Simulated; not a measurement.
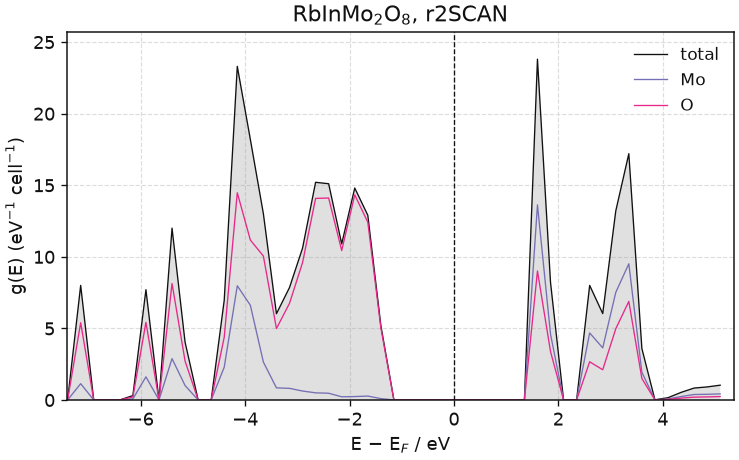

Density of states. Energies are counted from the Fermi level. The partial curves are projected on Löwdin-orthogonalised atomic shells.

This input was run:

```
crystal:
  lattice:
    - [5.874635, 0.0, 0.0]
    - [-2.937317, 5.087583, 0.0]
    - [0.0, 0.0, 7.698529]
  atoms:
    - { symbol: Mo, position: [0.3333, 0.6667, 0.24013] }
    - { symbol: Mo, position: [0.6667, 0.3333, 0.75987] }
    - { symbol: In, position: [0.0, 0.0, 0.0] }
    - { symbol: O, position: [0.3333, 0.6667, 0.4935] }
    - { symbol: O, position: [0.6667, 0.3333, 0.5065] }
    - { symbol: Rb, position: [0.0, 0.0, 0.5] }
    - { symbol: O, position: [0.151, 0.302, 0.1738] }
    - { symbol: O, position: [0.698, 0.849, 0.1738] }
    - { symbol: O, position: [0.151, 0.849, 0.1738] }
    - { symbol: O, position: [0.302, 0.151, 0.8262] }
    - { symbol: O, position: [0.849, 0.698, 0.8262] }
    - { symbol: O, position: [0.849, 0.151, 0.8262] }
  symmetry: { tolerance: 0.0003 }
kpoints:
  mp_grid: { grid: [5, 5, 4], shift: [0, 0, 0] }
  band_path:
    path:
      - [0.0, 0.0, 0.0]
      - [0.5, 4.0e-08, 0.0]
      - [0.33333333, 0.33333337, 0.0]
      - [0.0, 0.0, 0.0]
      - [0.0, 0.0, 0.5]
      - [0.5, 4.0e-08, 0.5]
      - [0.33333333, 0.33333337, 0.5]
      - [0.0, 0.0, 0.5]
      - [0.5, 4.0e-08, 0.5]
      - [0.5, 4.0e-08, 0.0]
      - [0.33333333, 0.33333337, 0.5]
    npoints: 6
magnetization:
  spin_polarized: false
scf:
  occupations: { method: fermi_dirac }
  lower_state_search: "off"
  max_iter: 200
hamiltonian:
  pseudopotentials: { kind: paw }
  xc: r2scan
basis:
  ecutwfc: 500
  fft_grid_basis: typed
output:
  forces: true
  stress: true
  eigenvalues: true
  bader: true
  populations: true
  elf: true
  write_potential: true
  volumetric_format: npy
  dos:
    e_range: [-12, 8]
    de: 0.05
    projected: { site_lists: { In: [In], Mo: [Mo], O: [O], Rb: [Rb] } }
checkpoint:
  read: saved_state
```

Question: Is there a gap at the Fermi level, and how wide?

Answer: There is a gap; over the k points computed it is 2.88 eV.

Question: What is the character of the states on either side of the gap?

Answer: By projected weight, the top eV of the valence band is O almost alone; the bottom eV of the conduction band is Mo (60 %) and O (40 %).

The atoms aren't at rest in this cell (largest force 6.6 eV/Å), so the relaxed material can differ. The cell is at −13 GPa in this functional.

Run time: the calculation behind this (12 atoms in its input) took 2.9 min of wall time on one thread (processor not recorded). The program was a development build.
